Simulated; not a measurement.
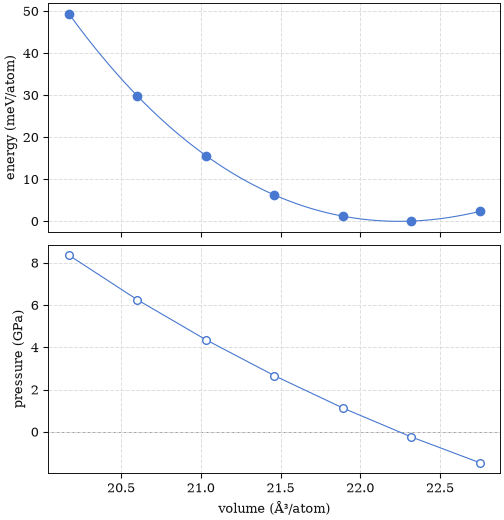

The plot gives the computed energy and pressure against volume for Ga₂AsP, space group R3m (No. 160).

Cell as given: a = 6.807 Å, b = 6.807 Å, c = 6.807 Å, α = 33.56°, β = 33.56°, γ = 33.56°; 4 atoms.

Method: plane-wave DFT, no spin polarisation; energies at scaled volumes of the given cell, shape and fractions fixed, counted from the fit's minimum, third-order Birch-Murnaghan fit. Level: PBE.

- k mesh: 8×8×8
- occupations: Fermi–Dirac
- smearing width: 0.05 eV
- potentials: built-in PAW
- wave cutoff: 420 eV
- density cutoff: 1680 eV

Q: What equilibrium volume and bulk modulus follow from the curve?

A: A third-order Birch–Murnaghan fit gives V0 = 22.24 Å³/atom, B0 = 68.5 GPa and B′ = 4.6.

Q: What does the pressure do across the range?

A: It falls from 8.36 GPa at volume 20.17 Å³/atom to −1.46 GPa at 22.75 Å³/atom, and changes sign near 22.24 Å³/atom.

Note: shape and atomic fractions are frozen while scaling, which makes layered, chain and framework solids too stiff.

The computed values:

```csv
volume (Å³/atom),energy (meV/atom),pressure (GPa)
20.17,49.31,8.36
20.60,29.79,6.25
21.03,15.62,4.36
21.46,6.27,2.66
21.89,1.23,1.13
22.32,0.06,-0.24
22.75,2.36,-1.46
```

Run time: a run of the PBE equation of state behind this (4 atoms in its input) took 68 s (wall time) on one thread of Intel Xeon at 2.3 GHz. The host was shared, so the time is rough. The program was a development build.
